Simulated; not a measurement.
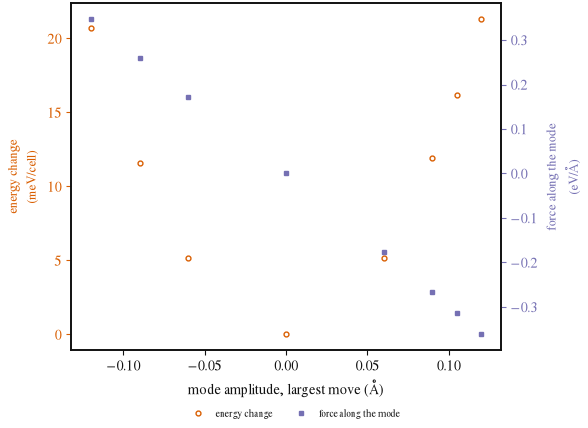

Plotted: energy change and force along the mode against mode amplitude for Zn₃CdSe₄, space group P-43m (No. 215).

Structure:
```
CELL_PARAMETERS angstrom
5.84873 0.00000 0.00000
0.00000 5.84873 0.00000
0.00000 0.00000 5.84873
ATOMIC_POSITIONS crystal
Zn 0.00000 0.50000 0.50000
Zn 0.50000 0.50000 0.00000
Zn 0.50000 0.00000 0.50000
Cd 0.00000 0.00000 0.00000
Se 0.73887 0.73887 0.26113
Se 0.73887 0.26113 0.73887
Se 0.26113 0.73887 0.73887
Se 0.26113 0.26113 0.26113
```

Displacement pattern for amplitude 1 (x, y, z for each atom, in the order of the cell):
```json
{"atom": "Zn1", "x": "-0.60", "y": "-0.07", "z": "-0.07"}
{"atom": "Zn2", "x": "-0.07", "y": "-0.07", "z": "-0.60"}
{"atom": "Zn3", "x": "-0.07", "y": "-0.60", "z": "-0.07"}
{"atom": "Cd4", "x": "0.58", "y": "0.58", "z": "0.58"}
{"atom": "Se5", "x": "-0.05", "y": "-0.05", "z": "-0.48"}
{"atom": "Se6", "x": "-0.05", "y": "-0.48", "z": "-0.05"}
{"atom": "Se7", "x": "-0.48", "y": "-0.05", "z": "-0.05"}
{"atom": "Se8", "x": "0.37", "y": "0.37", "z": "0.37"}
```

How it was computed, with an electronic-structure code: a normal mode of the cell frozen into a crystal at growing amplitude, by plane-wave density functional theory with PAW datasets, free energies less that of the undisturbed cell; scalar-relativistic. Level: PBE, no spin polarisation.

wave cutoff 420 eV; k mesh 6×6×6; occupations Gaussian; smearing width 0.05 eV; k shift (0, 0, 0) (mesh steps); start relaxed.

The points at mode amplitude −0.030 Å and 0.030 Å are left out of the plot. What values does the calculation give there?

```csv
"mode amplitude, largest move (Å)",energy change (meV/cell),force along the mode (eV/Å)
-0.030,1.3,0.0860
0.030,1.3,-0.0870
```

Time and hardware: 10 of the runs behind this (PBE single point; inputs of 8 atoms) took 4.3 to 8.8 s of wall time each (median 6.6 s), on 2 threads of AMD EPYC 9R45 (Zen 5). Launch command: `dft run input.yaml --threads 2 --pin off --max-ram 5120MiB --backend cpu --events-out ev --progress --plain --runs-dir out`. The hosts were shared, and the program was a development build.
